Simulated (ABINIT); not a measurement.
# Bi2Te2Se (R-3m) in ABINIT: notebook, part 2 of 2

ABINIT 10.8.3 (patched build). The steps go on from the part before.

### Step 3. Single point, LDA

The input, run.abi:

```
pp_dirpath "./"
pseudos "Bi.hgh, Te.hgh, Se.hgh"

acell 20.5520813478 20.5520813478 20.5520813478
rprim
     0.1986971078     0.1147178287     0.9733238306
    -0.1986971078     0.1147178287     0.9733238306
     0.0000000000    -0.2294356574     0.9733238306
ntypat 3
znucl 83 52 34
natom 5
typat 1 1 2 2 3
xcart
     0.0000000000     0.0000000000    23.5077759156
     0.0000000000     0.0000000000    36.5037157145
     0.0000000000     0.0000000000    46.8332603240
     0.0000000000     0.0000000000    13.1782313060
     0.0000000000     0.0000000000     0.0000000000

ecut 598.650497 eV

kptopt 1
ngkpt 5 5 5
nshiftk 1
shiftk 0.0 0.0 0.0

ixc 7

nband 18
occopt 3
tsmear 0.00183747

nstep 100
tolvrs 1.0e-10

iomode 3
prtwf 0
prteig 0
prtebands 0
enunit 2
prtden 1
prtvha 1
prtvclmb 1
prtpot 1
prtelf 1
```

Potentials or basis: HGH LDA.

Started as:

```sh
mpirun --bind-to none -np 4 abinit run.abi > log 2>&1
```

run.abo:

```text
.Version 10.8.3 of ABINIT
 Symmetries : space group R-3 m (#166); Bravais hR (rhombohedral)
================================================================================
 Values of the parameters that define the memory need of the present run
     intxc =       0    ionmov =       0      iscf =       7    lmnmax =       6
     lnmax =       6     mgfft =      90  mpssoang =       3    mqgrid =    3001
     natom =       5  nloc_mem =       1    nspden =       1   nspinor =       1
    nsppol =       1      nsym =      12    n1xccc =       0    ntypat =       3
    occopt =       3   xclevel =       1
       mpw =        5726          nfft =      729000          nkpt =          19
================================================================================
================================================================================

--------------------------------------------------------------------------------
------------- Echo of variables that govern the present computation ------------
--------------------------------------------------------------------------------
 -outvars: echo values of preprocessed input variables --------
            acell      2.0552081348E+01  2.0552081348E+01  2.0552081348E+01 Bohr
              amu      2.08980370E+02  1.27600000E+02  7.89600000E+01
             ecut      2.20000000E+01 Hartree
           enunit           2
              ixc           7
         kptrlatt        5    0    0      0    5    0      0    0    5
          kptrlen      4.08363912E+01
            natom           5
            nband          18
[... 264 lines left out ...]
  sigma(2 2)=  9.70128726E-05  sigma(3 1)=  0.00000000E+00
  sigma(3 3)=  1.02817670E-04  sigma(2 1)=  0.00000000E+00

-Cartesian components of stress tensor (GPa)         [Pressure= -2.9111E+00 GPa]
- sigma(1 1)=  2.85421730E+00  sigma(3 2)=  0.00000000E+00
- sigma(2 2)=  2.85421725E+00  sigma(3 1)=  0.00000000E+00
- sigma(3 3)=  3.02500028E+00  sigma(2 1)=  0.00000000E+00

== END DATASET(S) ==============================================================
================================================================================

 -outvars: echo values of variables after computation  --------
            acell      2.0552081348E+01  2.0552081348E+01  2.0552081348E+01 Bohr
           etotal     -3.7268007852E+01
            fcart      1.4334785145E-19 -6.0080670143E-21 -2.4088064782E-04
                       1.9649089016E-19  6.0080670143E-21  2.4088064782E-04
                      -4.5721129845E-19 -3.5779753142E-19 -2.9239162564E-03
                      -5.2546813969E-20  3.5779753142E-19  2.9239162564E-03
                       1.6991937081E-19 -0.0000000000E+00  8.6736173799E-20
            rprim      1.9869710780E-01  1.1471782870E-01  9.7332383060E-01
                      -1.9869710780E-01  1.1471782870E-01  9.7332383060E-01
                       0.0000000000E+00 -2.2943565740E-01  9.7332383060E-01
           strten      9.7012874034E-05  9.7012872557E-05  1.0281766970E-04
                       0.0000000000E+00  0.0000000000E+00  0.0000000000E+00
           xangst      5.5334061962E-17 -1.7230928380E-17  1.2439779286E+01
                       5.7253044703E-17  5.9259858602E-17  1.9316934457E+01
                       6.8483712486E-17 -7.5352852189E-17  2.4783094060E+01
                      -1.4647078146E-17 -1.1916224004E-19  6.9736196831E+00
                       0.0000000000E+00  0.0000000000E+00  0.0000000000E+00
             xred      3.9172124000E-01  3.9172124000E-01  3.9172124000E-01
                       6.0827876000E-01  6.0827876000E-01  6.0827876000E-01
                       7.8040486999E-01  7.8040486999E-01  7.8040486999E-01
                       2.1959513001E-01  2.1959513001E-01  2.1959513001E-01
                       0.0000000000E+00  0.0000000000E+00  0.0000000000E+00
 Calculation completed.
```

It took 71 s on 4 MPI ranks of Intel Xeon 6975P-C (Granite Rapids), shared host; peak memory 0.96 GiB.

What came out:

```
Free energy                                           : -1014.1142 eV
Largest force                                         : 0.150 eV/Å
Band gap on the k mesh                                : 0.38 eV, direct
Valence electrons inside the program's atomic spheres : Bi 1.40; Te 2.14; Se 3.22
```

Forces in eV/Å, atoms in the order of the input:
```
Bi   0.000  0.000 -0.012
Bi   0.000  0.000  0.012
Te   0.000  0.000 -0.150
Te   0.000  0.000  0.150
Se   0.000  0.000  0.000
```

Levels at points of the mesh, in eV from the valence-band top:
| k point | band 10 | band 11 | band 12 | band 13 | band 14 | band 15 | band 16 | band 17 | band 18 |
| --- | --- | --- | --- | --- | --- | --- | --- | --- | --- |
| (0.00, 0.00, 0.00) | -1.03 | -1.03 | -0.62 | -0.62 | 0.00 | 0.38 | 1.34 | 1.34 | 2.18 |

The maps below are laid out on the conventional cell.

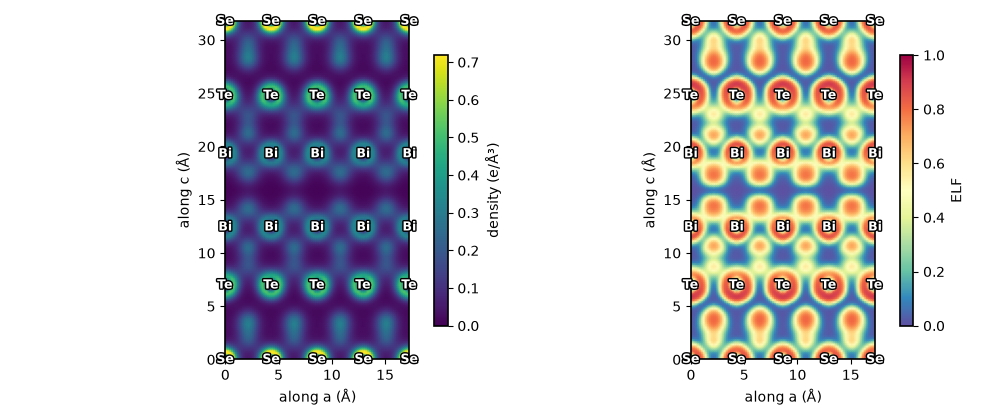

Density (left) and ELF (right) in the ac plane at y = 0.000 (fractional), which holds Bi and Te and Se. Only atoms in the plane are labelled; the density scale stops at 0.72 e/Å³. Both are smooth pseudo-fields of the valence electrons: close to the nuclei they are not physical.

Maxima of ELF: 0.91 beside Te, off the lines to its neighbours, 1.1 Å from Te; 0.86 in the shell around Se, 0.8 Å from Se.

Caveat: the cutoff is too short for stress, so the log's stress isn't used; spin-orbit coupling is left out, which moves the levels of the heavy elements; an odd mesh through Γ misses points on the zone boundary, where band edges often lie; HGH potentials are hard and often keep d shells in the core, so these values are rough.
